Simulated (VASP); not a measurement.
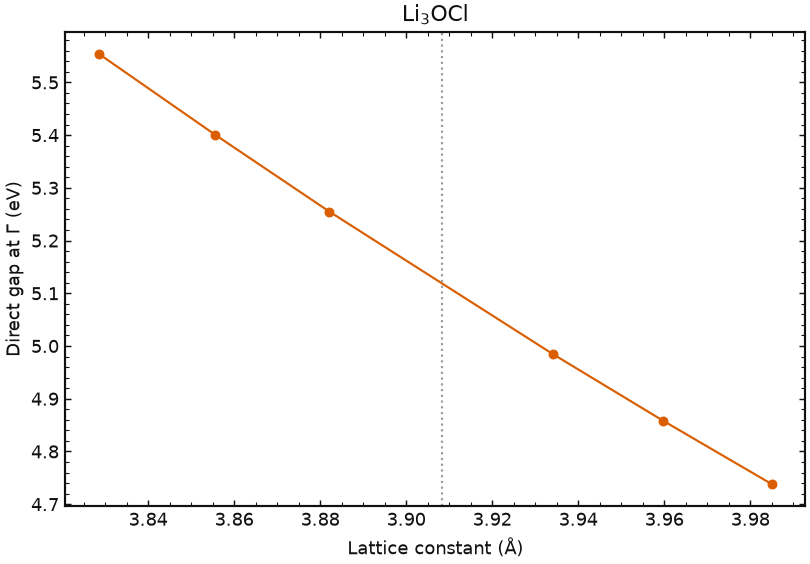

Direct gap at Γ. One run is left out (dotted line).

System: cubic antiperovskite-type Li₃OCl, space group Pm-3m, 5 atoms in the cell. The cell is scaled uniformly. Computed with VASP: PBEsol, VASP PAW PBE potentials, release 64 (Cl, O, Li_sv), no spin polarisation, no spin-orbit coupling, 7×7×7 k mesh, 520 eV cutoff, Fermi-Dirac smearing of 0.05 eV.

| cell | Γ (eV) |
| --- | --- |
| a = 3.829 Å | 5.55 |
| a = 3.856 Å | 5.40 |
| a = 3.882 Å | 5.25 |
| a = 3.934 Å | 4.98 |
| a = 3.960 Å | 4.86 |
| a = 3.985 Å | 4.74 |

What does the missing run, at a = 3.908 Å, give?

A fit through the other points against the logarithm of the volume gives 5.13 eV at Γ (a straight line). The run itself gives 5.12 eV, within 0.01 eV of the estimate.

The smallest gap over all k points computed is 4.93, 4.90, 4.76, 4.64, 4.52, 4.41 and 4.30 eV in turn; it lies up to 0.63 eV under the lowest value plotted. The PAW data sets were made with another functional. LDA, GGA and most meta-GGA functionals understate gaps. The cell comes from a database of computed structures, and whether it is the stable form of this composition wasn't checked. A mesh with an odd division misses points of the zone boundary, where a smaller gap can lie.

Wall times with 5 atoms in the input: PBEsol equation of state (6 runs), 19 to 22 s each; PBEsol single point, 22 s. They ran on 2 MPI ranks of Intel Xeon Platinum 8375C (Ice Lake). Launch command: `mpirun -np 2 vasp_std > vasp.out`. This isn't a like-for-like benchmark. The hosts were shared, so the times are rough.
